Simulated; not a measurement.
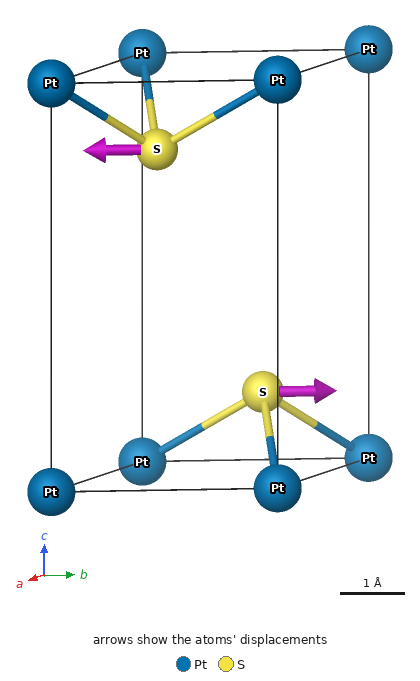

The lowest optical mode of solid PtS₂, space group P-3m1 (No. 164), at the zone centre. Displacements are drawn as purple arrows; their common scale and sign are arbitrary. A ball-and-stick model of the cell of the calculation, seen slightly off an axis.

Computed with an electronic-structure code, DFT PBE, scalar-relativistic, plane waves, PAW. Set-up: plane-wave cutoff 420 eV; k-point mesh 12 × 12 × 4; occupations fixed; no spin polarisation.

Frequencies are those without the non-analytic (LO–TO) term.

Is this crystal at a minimum with respect to the drawn distortion?

Yes: this softest mode has a real frequency, and so have all others here. That speaks for this wave vector alone: the rest of the zone isn't judged here. This is the E_g mode (doubly degenerate; one member of the set is drawn) at 287 cm⁻¹, the lowest optical level, Raman-active by symmetry. The Pt atoms stay at rest; atoms of one kind move against one another, with no net shift of their sublattice.

Limits of the set-up: without a dispersion correction the spacing of layers or molecules that only dispersion holds together is unreliable.

The PBE phonon run behind this needed 5.4 min (wall time) on one thread of Arm Neoverse V1, with a peak memory of 1.1 GiB. Command: `dft run input.yaml --threads 1 --pin off --max-ram 3072MiB --backend cpu --events-out ev --progress --plain --runs-dir out`. The host was shared with other jobs. The program was a development build.
